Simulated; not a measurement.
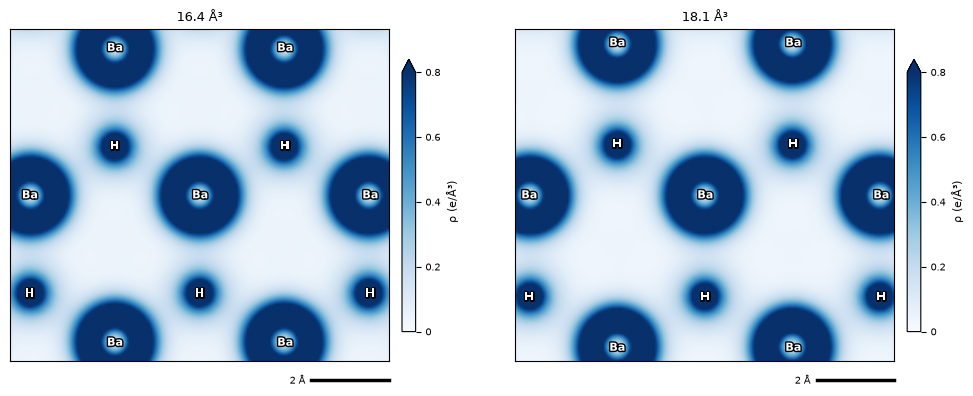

BaH2. The valence charge density (pseudo) of cells scaled evenly to different volumes (given per atom above each panel), on the (001) plane of each (indices in the axes of the cell below), at one length scale and on one colour scale.

A structure from a database of computed crystals, not necessarily the ambient phase.

All numbers below come from an electronic-structure code, Kohn-Sham DFT of a periodic cell, PBE, built-in PAW.

Core electrons are frozen (PAW), and the valence fields are smoothed inside the atomic spheres.

The largest cell:

```yaml
crystal:
  lattice:
    - [4.52074, 0.00000, 0.00000]
    - [-2.26037, 3.91508, 0.00000]
    - [0.00000, 0.00000, 6.13498]
  atoms:
    - { symbol: Ba, position: [0.33333, 0.66667, 0.25000] }
    - { symbol: Ba, position: [0.66667, 0.33333, 0.75000] }
    - { symbol: H, position: [0.00000, 0.00000, 0.00000] }
    - { symbol: H, position: [0.00000, 0.00000, 0.50000] }
    - { symbol: H, position: [0.66667, 0.33333, 0.25000] }
    - { symbol: H, position: [0.33333, 0.66667, 0.75000] }
```

| volume (Å³/atom) | Ba–H contact in the plane (Å) | ρ at its midpoint (e/Å³) | pressure (GPa) | gap on the mesh (eV) | 
| --- | --- | --- | --- | --- |
| 16.36 | 2.524 | 0.313 | 1.7 | 2.04 | 
| 17.40 | 2.576 | ? | ? | ? | 
| 18.10 | 2.610 | 0.262 | −1.7 | 1.96 | 

**What values belong in the row with question marks?**

Over the known rows ln ρ falls by 2.07 per Å of Ba–H distance (the line through the two), which gives 0.281 e/Å³ at 2.576 Å; the calculation gives 0.281 e/Å³. For the pressure, a straight line in volume between the neighbouring rows gives −0.3 GPa; the calculation gives −0.5. For the gap on the mesh, a straight line in volume between the neighbouring rows gives 1.99 eV; the calculation gives 1.99.

Timing: 3 timed runs behind this (PBE single point; inputs of 6 atoms) needed 3.9 to 4.4 s of wall time each, on 2 threads of Arm Neoverse N1. Launch command: `dft run input.yaml --threads 2 --pin off --max-ram 5632MiB --backend cpu --events-out ev --progress --plain --runs-dir out`. The hosts were shared, so the times are rough. The program was a development build.
